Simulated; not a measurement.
**A point defect in Al2O3: densities and their changes**

Supercell: a = 6.00 Å, b = 7.94 Å, c = 11.66 Å, α = 92.79°, β = 97.39°, γ = 100.89°.

Computed with DFT PBE, scalar-relativistic, plane waves, PAW.

Core electrons are frozen (PAW), so the maps are meaningful between the atoms, not at the nuclei.

## 1. The defect

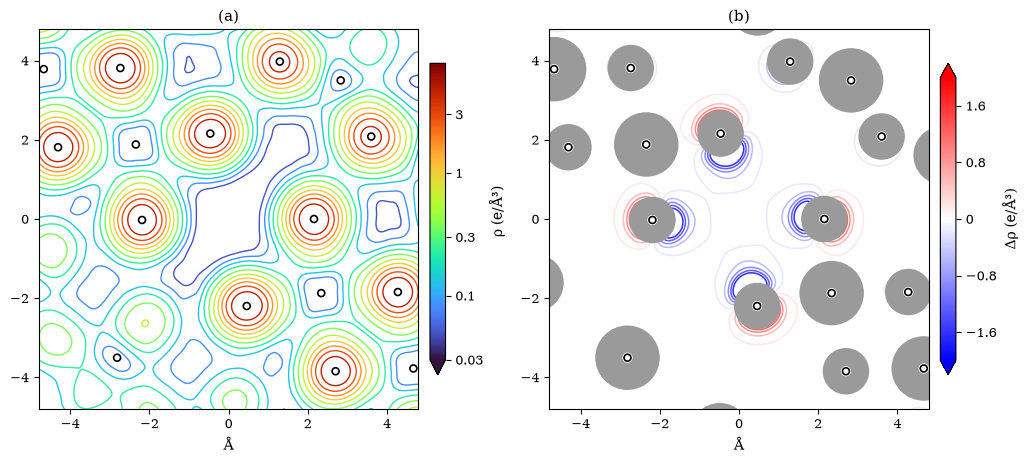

A point defect in Al2O3, in a 60-site supercell (relaxed): (a) valence pseudo-density and (b) its difference from the perfect crystal, on a plane through the defect site (centre) and two of its neighbours; periodic copies of the defect may show near the edges. Circles mark nuclei; grey discs cover the cores in (b).

Host space group R3m; k mesh 2×2×1, Gaussian smearing of 0.05 eV; spin-polarised. The host cell comes from a database of computed structures, not from a measurement. Periodic copies of the defect are only 6.0 Å apart, so its states may overlap. The defect started at one place with small seeded moments; other sites and spin states weren't tried.

Which defect is it: an aluminium vacancy, interstitial Li or an oxygen vacancy?

An aluminium vacancy: the site holds no atom, and the density that its bonds or shells gave is missing. Counted by group (filled d shells left out), the cell holds 3 valence electrons fewer than the perfect one.

## 2. Spin

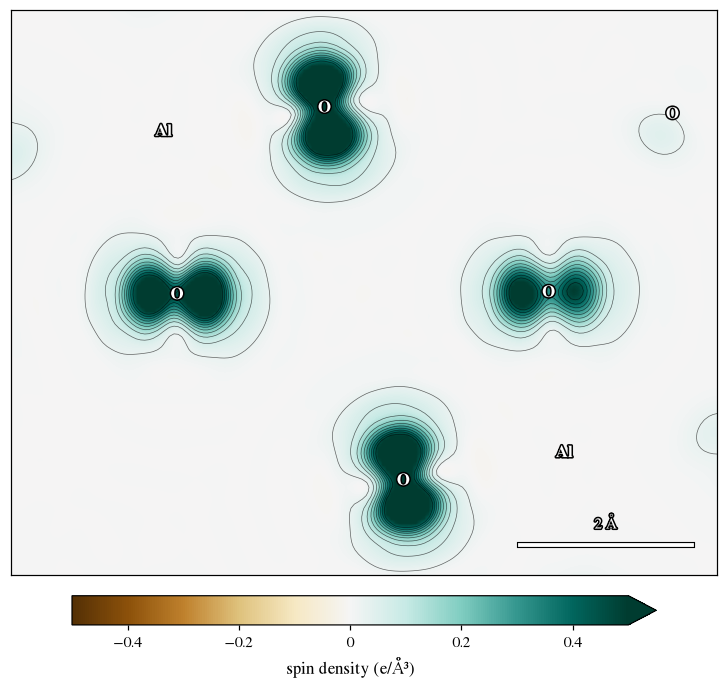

An aluminium vacancy in Al2O3 (60-site supercell, relaxed). Spin density (up less down): a map on a plane through the defect site (centre) and two of its neighbours; periodic copies of the defect may show near the edges.

How large is the moment, and where does it sit?

The supercell carries 2.5 μB, not a whole number, so levels are partly filled under the smearing.
- The unpaired spin is localised: about 85 % of it stands above the even share that like atoms far from the site hold, and about 90 % lies on the six atoms within 2.3 Å of the site, out of 59. The largest shares are on five O atoms 2.2 Å from the site (80 % together) and one O atom 2.2 Å from the site (10 %).
- Shares are sums over atomic cells sized by the Bader volumes.
- The cell has no gap at its Fermi level, so the moment rests on partly filled levels; PBE's spreading of carriers and the small cell can cause this, and an isolated defect may keep a whole moment.
- Semilocal functionals tend to spread such a state over equivalent atoms; it may sit on fewer of them in truth.
- Semilocal functionals spread out holes in oxides and halides, where they can trap themselves on one or two anions.

## 3. States near the Fermi level

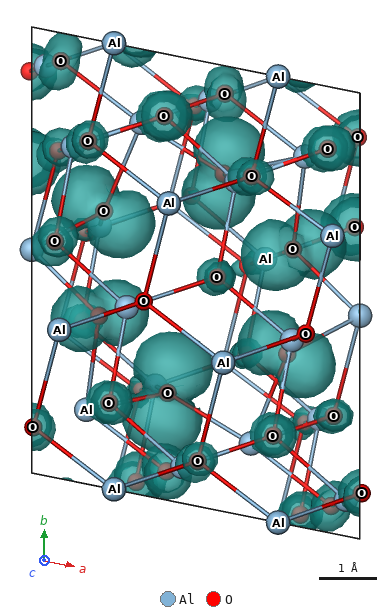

An aluminium vacancy in Al2O3 (60-site supercell, relaxed). Density of the Kohn–Sham states between −0.25 and +0.25 eV from the Fermi level, scaled to one electron: teal surface at 0.01 1/Å³, in the supercell (defect at the centre) seen along the c axis.

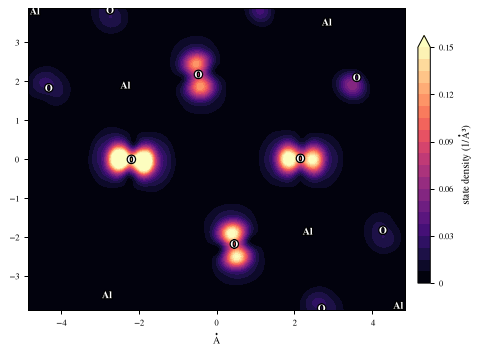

Second picture: a map on a plane through the defect site (centre) and two of its neighbours; periodic copies of the defect may show near the edges.

Describe this state.

The summed density of these states is partly localised: about 40 % of it stands above the even share that like atoms far from the site hold, and about 50 % lies on the six atoms within 2.3 Å of the site, out of 59. The largest shares are on one O atom 2.2 Å from the site (10 %), five O atoms 2.2 Å from the site (40 % together) and one O atom 4.6 Å from the site (under 10 %). Shares are sums over atomic cells sized by the Bader volumes. The cell has no gap at its Fermi level, and in so small a cell a shallow state also piles up near the site, so this doesn't show a bound level. Projected on a minimal set of atomic orbitals, a measure other than the cells, its character is O 2p (over 95 %). The window holds 3.2 one-electron states a cell. The perfect supercell's gap on this k mesh is 4.3 eV (semilocal functionals narrow gaps, and a coarse mesh can miss the band edges).

## 4. Changing the charge

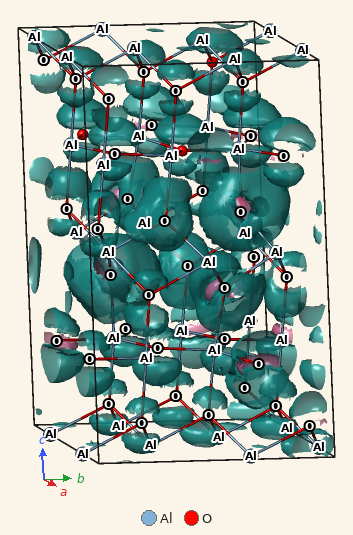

An aluminium vacancy in Al2O3 (60-site supercell, charge −1 at the neutral defect's positions). Change of density from the neutral defect, for each electron added, positive where density is gained: teal surfaces at +0.003 and pink ones at −0.003 1/Å³, in the supercell (defect at the centre) seen slightly off an axis (the regions close to the nuclei are left out). Cores are masked to 0.8 Å (Al) and 0.6 Å (O).

Host space group R3m; k mesh 2×2×1, Gaussian smearing of 0.05 eV; spin-polarised; the charge is compensated by a uniform background, with no correction for the cell's size. The host cell comes from a database of computed structures, not from a measurement. Periodic copies of the defect are only 6.0 Å apart, so its states may overlap. The defect started at one place with small seeded moments; other sites and spin states weren't tried.

Where does the charge come from or go?

The map is the change of the whole density, so it holds the host's screening as well as the carrier: about 15 % of it stands above the even share that like atoms far from the site hold, and about 30 % lies on the six atoms within 2.3 Å of the site, out of 59. The largest shares are on two O atoms 2.2 Å from the site (15 % together). Shares are sums over atomic cells sized by the Bader volumes. The moment goes from 2.5 to 2.0 μB; a value that isn't whole means levels partly filled under the smearing. The neutral cell has no gap at its Fermi level: its highest electrons sit in a partly filled band, so moments needn't be whole; PBE's narrow gaps, its spreading of carriers and the small cell can add to this.

Run times: 99 s (neutral defect), 1.8 s (perfect supercell), 5.4 s (state densities) and 100 s (charged defect), on 4 threads of AMD EPYC 9R45 96-Core Processor (Zen 5), on a shared host.
